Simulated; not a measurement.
**Single-point calculation, with input and output: Mg$_{2}$ZnO$_{3}$**

Mg$_{2}$ZnO$_{3}$ (P-3m1, 6 atoms in the cell), computed with DFT, r2SCAN, plane waves, PAW, no spin polarisation.

The structure derives from a Materials Project entry. The geometry comes from this level: r2SCAN.

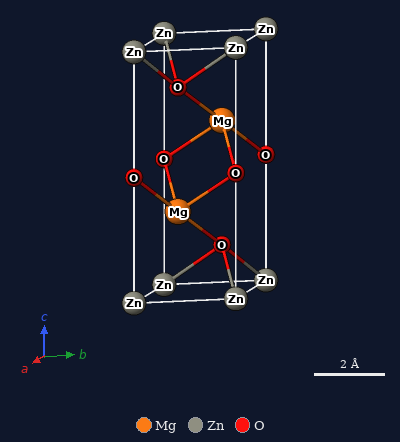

**Figure 1.** The structure as given in the input (ball-and-stick view of the cell of the calculation, seen slightly off an axis).

### The input
```yaml
crystal:
  lattice:
    - [2.9912043486, 0.0, 0.0]
    - [-1.4956021743, 2.5904589538, 0.0]
    - [0.0, 0.0, 7.3061051335]
  atoms:
    - { symbol: Mg, position: [0.3333333333, 0.6666666667, 0.6659208986] }
    - { symbol: Mg, position: [0.6666666667, 0.3333333333, 0.3340791014] }
    - { symbol: Zn, position: [0.0, 0.0, 0.0] }
    - { symbol: O, position: [0.3333333333, 0.6666666667, 0.1717360261] }
    - { symbol: O, position: [0.6666666667, 0.3333333333, 0.8282639739] }
    - { symbol: O, position: [0.0, 0.0, 0.5] }
kpoints:
  mp_grid: { grid: [6, 6, 2] }
hamiltonian:
  xc: r2scan
scf:
  occupations: { method: fixed }
  n_extra_bands: 5
output:
  forces: true
  stress: true
  eigenvalues: true
  write_density: true
  write_potential: true
  elf: true
  volumetric_format: npy
```

Machine: 4 threads of Intel Xeon @ 2.50GHz (Skylake/Cascade Lake), 189 GiB of memory available, shared host.

Launch command:
```bash
dft run input.yaml --threads 4 --pin off --max-ram 4608MiB --backend cpu --events-out ev --progress --plain --runs-dir out
```

### The program's output
```
scf.n_extra_bands = 5 over 25 filled bands (N_el = 50.0): the run solves 30 bands
Engine: dft, x86_64-unknown-linux-gnu
Pseudopotentials: kind: paw
Pseudopotential: Mg, paw, valence charge 10, recommended cutoff 500 eV (meta_gga), Mg.paw
Pseudopotential: Zn, paw, valence charge 12, recommended cutoff 500 eV (meta_gga), Zn.paw
Pseudopotential: O, paw, valence charge 6, recommended cutoff 500 eV (meta_gga), O.paw
Functional definition: r2SCAN
  parameter k0 = 0.174
  parameter k1 = 0.065
  parameter a1 = 4.9479
  exchange = r2scan_x(k0 = k0, k1 = k1, a1 = a1)
  correlation = r2scan_c
Crystal: 6 atoms, lattice volume = 56.612 Å³
Basis set: ecut = 500 eV, 1515 PW (Γ), exchange–correlation on 96×96×216 points (64 copies of the dense FFT grid, shifted against one another)
Bands: 30, of which v1, the nominal top of the filled ones, is band 25 counted from 1 (24 counted from 0)
Symmetry: 12 space group operations
Space group: P-3m1 (ITA 164), of the structure as read, at distance tolerance 3.8e-5 Å
k-points: 14 of 72
Non-local potential: Mg, projectors of the file, l = 0: 3, l = 1: 2, l = 2: 1
Non-local potential: Zn, projectors of the file, l = 0: 2, l = 1: 2, l = 2: 3, l = 3: 1
Non-local potential: O, projectors of the file, l = 0: 2, l = 1: 2, l = 2: 1
PAW form: soft (Blöchl's): semilocal exchange-correlation on the pseudo side does not see the compensation charge
PAW frozen core: Mg, regenerated for the run's functional (the file was generated under x = pbe(κ = 0.804, μ = 0.2195149727645171), c = pbe(β = 0.06672455060314922))
PAW frozen core: Zn, regenerated for the run's functional (the file was generated under x = pbe(κ = 0.804, μ = 0.2195149727645171), c = pbe(β = 0.06672455060314922))
PAW frozen core: O, regenerated for the run's functional (the file was generated under x = pbe(κ = 0.804, μ = 0.2195149727645171), c = pbe(β = 0.06672455060314922))
PAW one-centre angular grid: Mg, 302 points (default); XC on 224 Gauss nodes
PAW one-centre angular grid: Zn, 590 points (default); XC on 261 of its mesh's 2673 points in the sphere
PAW one-centre angular grid: O, 302 points (default); XC on 160 Gauss nodes
Initial density: superposition of atomic densities (neutral atoms: chi_scale 0, normalization atom), corrected by the library's trained network
Initial wavefunctions: pseudopotential atomic-orbital guess
Functional: x = r2scan, c = r2scan; τ floored in thin density (d = 2e-4 eV/Å³)
SCF iter   1: F=—  HF=-8891.216283 eV  |F-HF|=—  |Δ(HF+E_count)|=         —  Δρ=1.50e-2  dr2=6.47e-2  dr2_τ=1.90e-1  ethr=1.77e-3  ⟨swp⟩=4.8  Hψ=1666  notcnv=0  defer=39
preconditioner: auto → Resta (q_TF=auto, 2.672 Å⁻¹)  ε∞=4.3  [insulator: Δε(μ)=3.893 eV  Ē_g=15.727 eV  n_scr=24 (ndim 8)  ℏωp=28.8 eV  f_vac=0.000  ε∞_Penn≈4.3]
SCF iter   2: F=—  HF=-8891.393756 eV  |F-HF|=—  |Δ(HF+E_count)|=   1.77e-1  Δρ=5.78e-3  dr2=1.47e-2  dr2_τ=6.75e-4  ethr=1.29e-4  ⟨swp⟩=2.3  Hψ=892  notcnv=0  defer=38
SCF iter   3: F=—  HF=-8891.391828 eV  |F-HF|=—  |Δ(HF+E_count)|=   1.93e-3  Δρ=3.98e-3  dr2=4.14e-3  dr2_τ=3.35e-4  ethr=2.94e-5  ⟨swp⟩=2.0  Hψ=630  notcnv=0  defer=40
SCF iter   4: F=—  HF=-8891.391252 eV  |F-HF|=—  |Δ(HF+E_count)|=   5.76e-4  Δρ=6.66e-4  dr2=1.52e-4  dr2_τ=2.75e-5  ethr=8.28e-6  ⟨swp⟩=2.0  Hψ=632  notcnv=0  defer=40
SCF iter   5: F=—  HF=-8891.391267 eV  |F-HF|=—  |Δ(HF+E_count)|=   1.56e-5  Δρ=1.73e-4  dr2=1.13e-5  dr2_τ=1.08e-6  ethr=3.04e-7  ⟨swp⟩=2.6  Hψ=671  notcnv=0  defer=22
SCF iter   6: F=—  HF=-8891.391275 eV  |F-HF|=—  |Δ(HF+E_count)|=   7.43e-6  Δρ=8.86e-5  dr2=2.78e-6  dr2_τ=5.00e-7  ethr=2.26e-8  ⟨swp⟩=2.1  Hψ=661  notcnv=0  defer=16
SCF iter   7: F=-8891.391274 eV  HF=-8891.391274 eV  |F-HF|=3.98e-8  |Δ(HF+E_count)|=   7.39e-7  Δρ=1.34e-5  dr2=8.71e-8  dr2_τ=1.11e-8  ethr=2.00e-10  ⟨swp⟩=12.5  Hψ=3566  notcnv=0
SCF 1 converged in 7 iterations: F = -8891.391274 eV  dr2 = 8.71e-8
  greatest PAW one-centre occupation: 1.000 electrons in one spin orbital (limit 2), on the Mg atom at site 1 (counted from 0), in its partial waves of l = 0
```

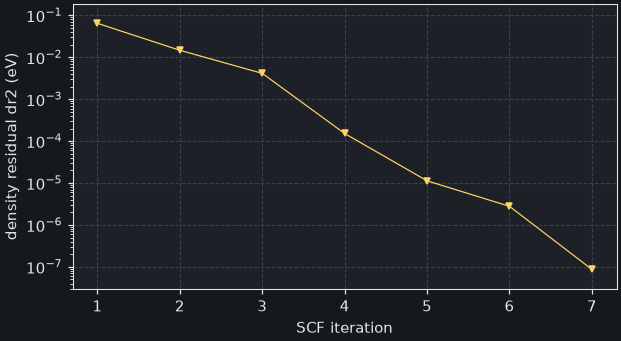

**Figure 2.** Convergence of the self-consistent field: density residual dr2 against the SCF iteration. The residual falls at every step.

```
SCF converged after 7 iterations
Free energy (F): -8891.391274 eV
Harris-Foulkes:  -8891.391274 eV  (|F-HF|=3.98e-8)
Internal energy: -8891.391274 eV  (E = F + TS)
E sigma→0 (E₀):  -8891.391274 eV
Fermi energy:    8.566495 eV
--- Per-component energies (eV) ---
  E_band       = -550.063199
  E_kinetic    = 820.905128
  E_local      = -4933.278764  (includes V_loc(G=0)·N_el)
  E_nonlocal   = 958.756721
  E_hartree    = 1824.725243
  E_xc         = -403.116198
  E_vxc        = -456.027734  (∫ρ·V_xc dr)
  E_paw        = -2929.187229  (= ΣΔE_a)
  E_vpaw       = -618.551845  (= ΣTr[D̂ρ^β])
  E_aug_tail   = 0.003019  (compensation charges beyond the density's cutoff)
  E_vtau       = 28.678037  (kinetic-family band-sum trace: ∫τ·v_τ [+ j·A + Jᵃ·Aᵃ] dr)
  E_ewald      = -4229.868336
  E_core_change = -0.330858  (= ΣΔE_core)
  E_smearing   = -0.000000  (= −TS)
  E_closure    = -0.000000  (closes the sum)
  Σ components = -8891.391274   (vs F -8891.391274, Δ=0.00e0)
--- Forces (eV/Å), atoms counted from 1 ---
  atom   1  Mg     0.00000000    -0.00000000     0.00032629
  atom   2  Mg     0.00000000     0.00000000    -0.00032629
  atom   3  Zn     0.00000000    -0.00000000     0.00000000
  atom   4  O     -0.00000000    -0.00000000     0.00020522
  atom   5  O      0.00000000     0.00000000    -0.00020522
  atom   6  O      0.00000000    -0.00000000     0.00000000
  max |Σ_I F_I| component: 9.25e-18 eV/Å
--- Stress (GPa, compression-positive) ---
        0.005405      -0.000000       0.000000
       -0.000000       0.005405      -0.000000
        0.000000      -0.000000       0.001047
  P = ⅓ Tr σ = 0.0040 GPa (0.040 kbar)
--- Band table (eV; the first three rows and the last of 14) ---
  k-point 0: bands = ["-66.7841", "-66.7800", "-31.9322", "-31.8897", "-31.8712", "-31.8712", "-31.8671", "-31.8671", "-10.2310", "-9.3752", "-9.1393", "2.8847", "3.7011", "3.7011", "4.4037", "4.4037", "4.4911", "5.2347", "7.5060", "7.5060", "8.0036", "8.0264", "8.0264", "8.4817", "8.4817", "12.4624", "15.9304", "16.2870", "21.1079", "21.6822"]
  k-point 1: bands = ["-66.7840", "-66.7800", "-31.9321", "-31.8898", "-31.8712", "-31.8712", "-31.8671", "-31.8671", "-10.0197", "-9.8432", "-8.8708", "2.5335", "3.7002", "3.7002", "4.4035", "4.4035", "4.7669", "6.4578", "6.5143", "7.7053", "7.7053", "7.7435", "7.7435", "8.5665", "8.5665", "13.4746", "14.8916", "16.4598", "21.4542", "22.6338"]
  k-point 2: bands = ["-66.7825", "-66.7790", "-31.9270", "-31.8942", "-31.8826", "-31.8803", "-31.8756", "-31.8694", "-9.9737", "-9.2417", "-9.0003", "3.1507", "3.3990", "3.7811", "4.2113", "4.3536", "4.9657", "5.0737", "6.7799", "6.8710", "7.2743", "7.3190", "7.8423", "8.2965", "8.3595", "13.8010", "17.1463", "17.2313", "20.8255", "21.2336"]
  k-point 13: bands = ["-66.7763", "-66.7763", "-31.9187", "-31.9172", "-31.9172", "-31.9024", "-31.8902", "-31.8902", "-8.8156", "-8.8156", "-8.5219", "3.3586", "3.3586", "3.4788", "3.9137", "3.9137", "5.0016", "5.0629", "5.0629", "5.2950", "6.2198", "6.2198", "6.7958", "7.6764", "7.6764", "17.3715", "19.0804", "19.0804", "19.6818", "21.0006"]
```

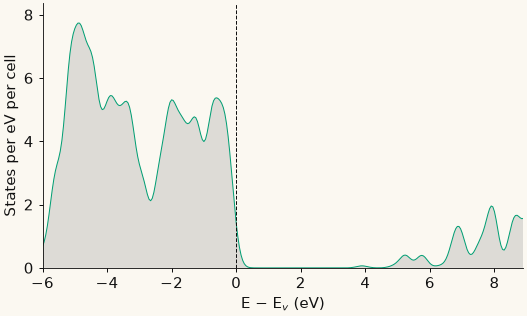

**Figure 3.** Density of states (the curve is built from the levels of the k mesh with Gaussians 0.4 eV wide, which also blur the band edges), with energies from the valence-band top. There is a gap of 3.90 eV on the k-point mesh. Small ripples come from the finite k-point mesh.

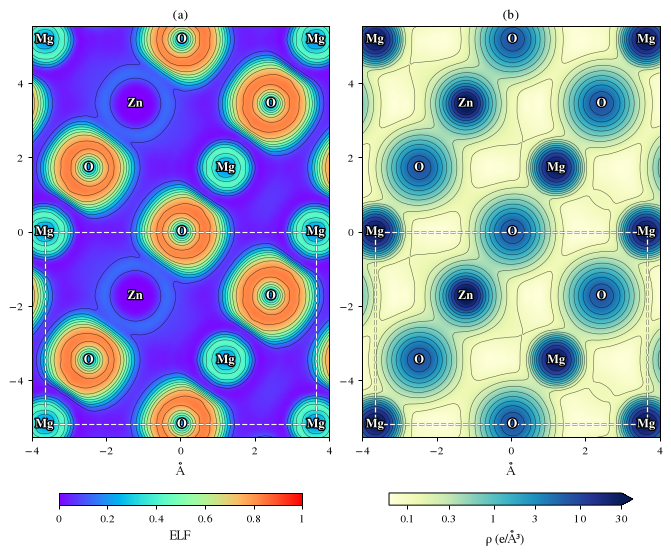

**Figure 4.** (a) ELF; (b) valence pseudo-density on the (110) plane of the conventional cell. Atoms in the plane: Mg, Zn and O. Zn–O (2.13 Å): ρ is about 0.42 e/Å³ halfway; the ELF is about 0.15 at the midpoint. Away from the nuclei the density in this plane falls to 0.06 e/Å³ at its lowest. The plotted fields are those of the smooth pseudo-waves, so they aren't physical inside the PAW spheres.

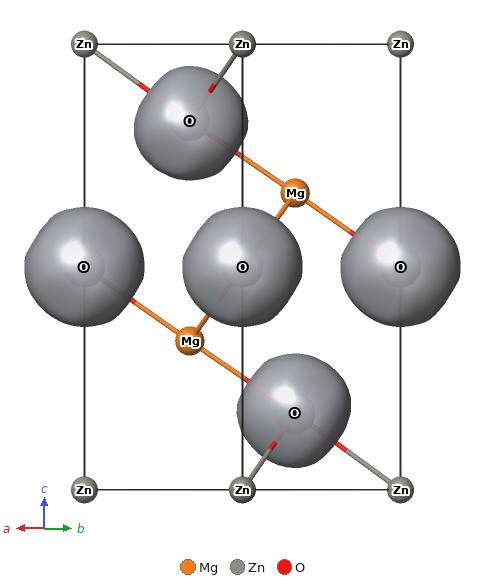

**Figure 5.** Isosurface of the electron localisation function at 0.65 (grey), seen along [110]. Core shells and regions of very low density are left out. Sticks mark near contacts. The outline is the cell set on symmetry axes. Values along some short contacts: Mg–O (2.10 Å): the ELF is about 0.30 at the midpoint (a closed-shell, largely ionic contact). Zn–O (2.13 Å): the ELF is about 0.15 at the midpoint.

### Key numbers

| quantity | value |
| --- | --- |
| outcome | converged |
| space group (tolerance 0.01 Å) | P-3m1 (164) |
| electrons treated | 50 |
| free energy | −8891.3913 eV |
| Fermi energy | 8.566 eV |
| gap on the k-point mesh | 3.90 eV |
| pressure | 0.00 GPa |
| largest force (length of the vector) | under 0.001 eV/Å |
| wall time | 4.5 s (CPU time 11 s) |
| peak memory | 0.51 GiB |
